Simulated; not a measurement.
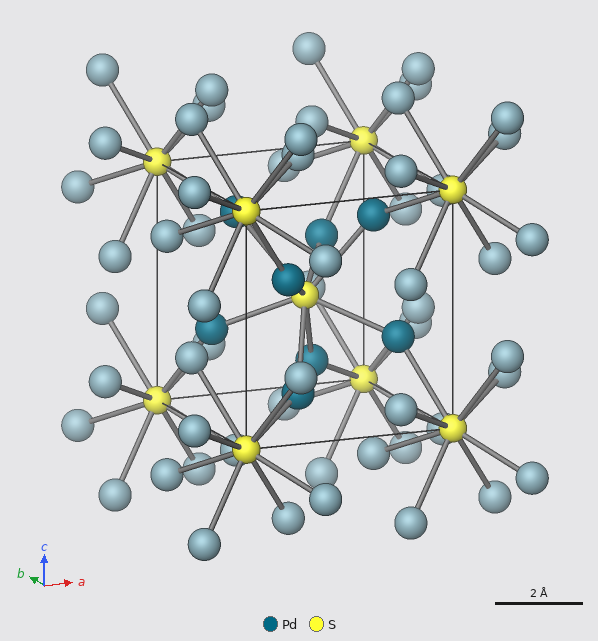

An orthographic ball-and-stick view of the structure, slightly off an axis. One conventional unit cell is framed, with atoms on its boundary repeated. The first bonded neighbours in the surrounding cells are also shown, in fainter colours.

Pd4S, space group P-42_1c (No. 114), a = 5.183 Å, b = 5.183 Å, c = 5.658 Å, α = 90.00°, β = 90.00°, γ = 90.00°. Its origin is a structure listed in the Materials Project. Earlier steps of the study may have refined or changed the cell and positions. It went into a calculation with the program.

This one geometry was computed with an electronic-structure code (DFT, plane waves, PAW) at three levels of theory: PBE, r2SCAN and PBEsol.

### Which level gives the highest pressure at this volume, and what does that say about its equilibrium volume?

Highest: PBE (0.0 GPa), which points to the largest equilibrium volume. Lowest, with the smallest volume: PBEsol (-8.3 GPa). Levels within 0.5 GPa of each other can't be told apart.

### How does the band gap change with the level of theory?

All levels give a metal.

### Collect the results in a table.

| level | cutoff (eV) | k-mesh of the run's cell | gap (eV) | pressure (GPa) |
| --- | --- | --- | --- | --- |
| PBE | 420 | 8×8×8 | metal | 0.0 |
| r2SCAN | 500 | 8×8×8 | metal | -3.1 |
| PBEsol | 420 | 8×8×8 | metal | -8.3 |

Gaps are taken on the k-mesh, the band path or extra points of each run.

Wall time of the runs with 10 atoms in the input: PBE single point, 7.8 min; PBEsol single point, 8.2 min; r2SCAN single point, 11 min. They ran on one thread of Intel Xeon at 2.7 GHz. Launch command: `dft run input.yaml --threads 1 --pin off --max-ram 2560MiB --backend cpu --events-out ev --progress --plain --runs-dir out`. Each time covers all that its run computed. The hosts were shared, and the program was a development build.
